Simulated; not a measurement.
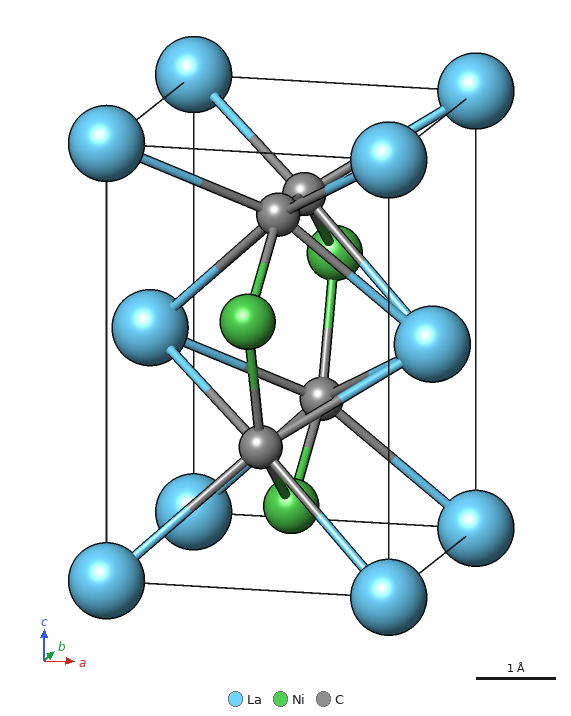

The image is a ball-and-stick drawing of a crystal, viewed slightly off an axis. The wireframe shows the conventional unit cell.

Bonding distances used: C–C up to 1.76 Å, C–La up to 3.28 Å, C–Ni up to 2.30 Å (cut-off distances).

Q: Work out the formula from the picture.

A: LaNiC$_{2}$. The cell holds 2 La, 2 Ni, 4 C, counting shared atoms by their share.

Q: To which lattice type does it belong?

A: Base-centred orthorhombic.

Q: In how many dimensions do the bonds extend?

A: The bonds build a three-dimensional framework.

Provenance: a structure listed in the Materials Project. The cell was then strained or its atoms displaced on purpose. The program was used for an electronic-structure calculation on it.

At this level of theory the run's own cell isn't at rest (compressed, at 51 GPa and force components up to 4.7 eV/Å), so its distances can differ from those at equilibrium, the more so the softer the solid.

Time and hardware: a run of the calculation behind this (4 atoms in its input) took 10 s of wall time on 2 threads of Intel Xeon 6975P-C (Granite Rapids), with a peak memory of 0.54 GiB. The host was shared with other jobs. The program was a development build.
